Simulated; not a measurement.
CdTe: several calculations on one system

**1. Relaxation**

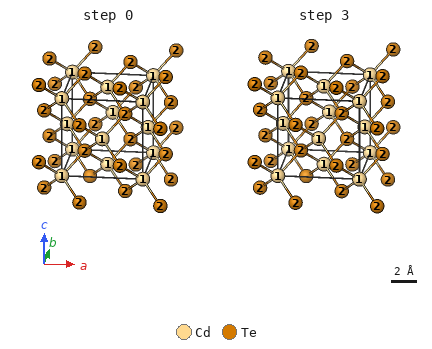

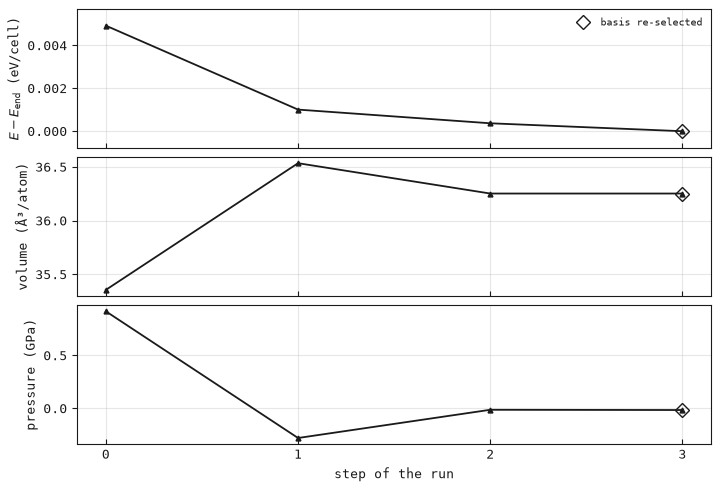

First and last geometry of a relaxation of solid CdTe (set up in F-43m), with the history of the run. The picture is a ball-and-stick view of the conventional cell (4 times the calculation's cell), seen from a free direction. Lengths and directions refer to the drawn axes.

These are results of an electronic-structure code, DFT PBE, scalar-relativistic, plane waves, PAW, not measurements. Set-up: plane-wave cutoff 420 eV; k-point mesh 8 × 8 × 8; occupations gaussian; smearing width 0.02 eV; no spin polarisation; cell and atoms relaxed; force threshold 0.005 eV/Å; at most 80 steps.

**Read the history and describe the run.**

It converged. The energy falls by 4.9 meV per cell of the calculation in 2 accepted moves (3 points after the start). All forces vanish by symmetry, so only the cell relaxes. The pressure goes from 0.92 to −0.02 GPa. The SCF was repeated once at an unchanged geometry on a basis and grid sized afresh for the cell, which shifted the energy by 0.4 meV per cell of the calculation at most. No atom moves by more than 0.005 Å relative to the cell. The volume changes by +2.5 %, with a = b = c 6.564 → 6.619 Å (+0.8 %). Some distances before and after: Cd1–Te2 2.842 → 2.866 Å. The space group stays F-43m (No. 216). The run took 4.4 s on 4 threads of Intel(R) Xeon(R) 6975P-C (Granite Rapids) (shared host), peak memory 0.44 GiB.

**2. Relaxation**

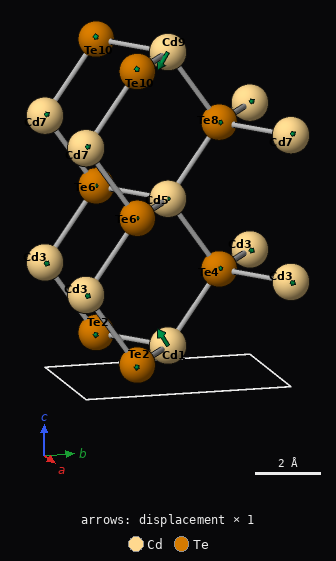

A relaxation of a slab of composition CdTe (cut from the F-43m phase). The starting structure is drawn; green arrows show the displacements, at their true length.

Style: ball-and-stick. Shown: the cell of the calculation, outlined in the plane, without the vacuum, slightly off an axis.

Case: (1 1 0) slab, atoms relaxed. The slab is the (1 1 0) face of CdTe.

Level of theory: DFT PBE, scalar-relativistic, plane waves, PAW. Settings: plane-wave cutoff 420 eV; k-point mesh 8 × 5 × 1; occupations gaussian; smearing width 0.05 eV; no spin polarisation; dipole correction; atoms relaxed in a fixed cell; force threshold 0.02 eV/Å; at most 60 steps.

> What did the optimiser do to the structure, and how much energy did it gain?

The largest moves relative to the layer's centre, 0.68 Å, are those of Cd1 and Cd9. Cd1 goes at 31° to the normal (+c side). By element the largest moves are Cd 0.68 Å, Te 0.19 Å. The cell stays as it was. Some distances before and after: Cd1–Te2 2.866 → 2.802 Å, Cd3–Te6 2.866 → 2.902 Å, Cd7–Te10 2.866 → 2.837 Å, Cd3–Te4 2.866 → 2.882 Å. Among the angles between lasting bonds that change: Cd7–Te10–Cd9 109.5° → 90.5°, Cd5–Te8–Cd9 109.5° → 93.5°, Te2–Cd1–Te4 109.5° → 122.8°. The energy falls by 0.850 eV per cell of the calculation in 4 accepted moves (5 points after the start). Largest force component: 0.74 eV/Å at the start, 0.016 eV/Å at the end. 1 step only repeated the SCF at the same geometry.

**3. A change**

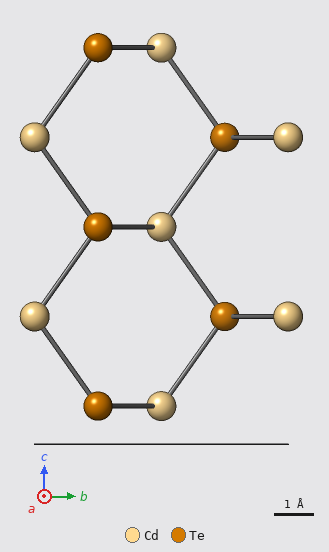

Reference structure: a (1 1 0) slab of CdTe as cut from the relaxed bulk. The picture is a ball-and-stick view of the 2 × 1 repeat of the cell, outlined in the plane, without the vacuum, seen along the a axis.

These are results of an electronic-structure code, DFT PBE, scalar-relativistic, plane waves, PAW, not measurements. (plane-wave cutoff 420 eV; occupations gaussian; no spin polarisation) The k-mesh is chosen for each cell (10×10×10, 8×5×1). Smearing widths differ between the runs.

Change: The atoms of the slab are relaxed at the bulk's in-plane cell.

What does the calculation give for the changed structure?

The surface energy (mean of the two faces) falls from 0.42 to 0.21 J/m². The top spacing, between the CdTe and CdTe planes, goes from 2.34 to 2.11 Å (−9.7 %), the bottom one (CdTe to CdTe) from 2.34 to 2.11 Å (−9.7 %). The top plane rumples by 0.77 Å. The cell doesn't change. The largest moves relative to the layer's centre, 0.68 Å, are those of Cd atoms. Largest moves by element: Cd 0.68 Å, Te 0.19 Å. Among the bonded contacts that change: Cd–Te 2.866 → 2.801 to 2.902 Å.

The changed structure in the same view:

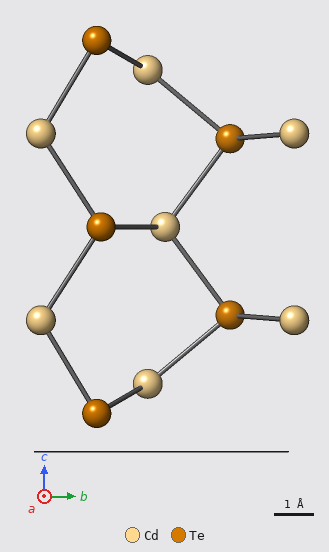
